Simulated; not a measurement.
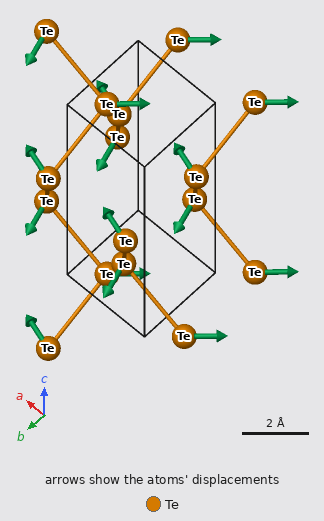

The lowest optical mode of solid Te, space group P3₁21 (No. 152), at the zone centre. Displacements are drawn as green arrows; their common scale and sign are arbitrary. The picture is a ball-and-stick view of the cell of the calculation, seen from a free direction.

Method: DFT PBE, scalar-relativistic, plane waves, PAW.

Input file:
```yaml
crystal:
  lattice:
    - [4.5186667924, 0.0, 0.0]
    - [-2.2593333962, 3.9132802334, 0.0]
    - [0.0, 0.0, 5.9561016617]
  atoms:
    - { symbol: Te, position: [0.2682940027, 0.0, 0.3333333333] }
    - { symbol: Te, position: [0.0, 0.2682940027, 0.6666666667] }
    - { symbol: Te, position: [0.7317059973, 0.7317059973, 0.0] }
basis:
  ecutwfc: 420
kpoints:
  mp_grid: { grid: [12, 12, 6] }
hamiltonian:
  xc: pbe
scf:
  occupations: { method: gaussian, width: 0.01 }
output:
  eigenvalues: true
phonons:
  method: dfpt
  eigenvectors: true
```

Command:
```bash
dft run input.yaml --threads 1 --pin off --max-ram 3072MiB --backend cpu --events-out ev --progress --plain --runs-dir out
```

Frequencies are those without the non-analytic (LO–TO) term.

### Is this crystal at a minimum with respect to the drawn distortion?

Yes: this softest mode has a real frequency, and so have all others here. That speaks for this wave vector alone: the rest of the zone wasn't checked in this run. This is the E mode (doubly degenerate; one member of the set is drawn) at 81 cm⁻¹, the lowest optical level, infrared- and Raman-active by symmetry. Atoms of one kind move against one another, with no net shift of their sublattice; it mainly bends the Te–Te bonds.

Timing: the PBE phonon run behind this took 4 min of wall time on one thread of Intel Xeon Platinum 8375C (Ice Lake), with a peak memory of 2.1 GiB. The host was shared, so the time is rough. The program was a development build.
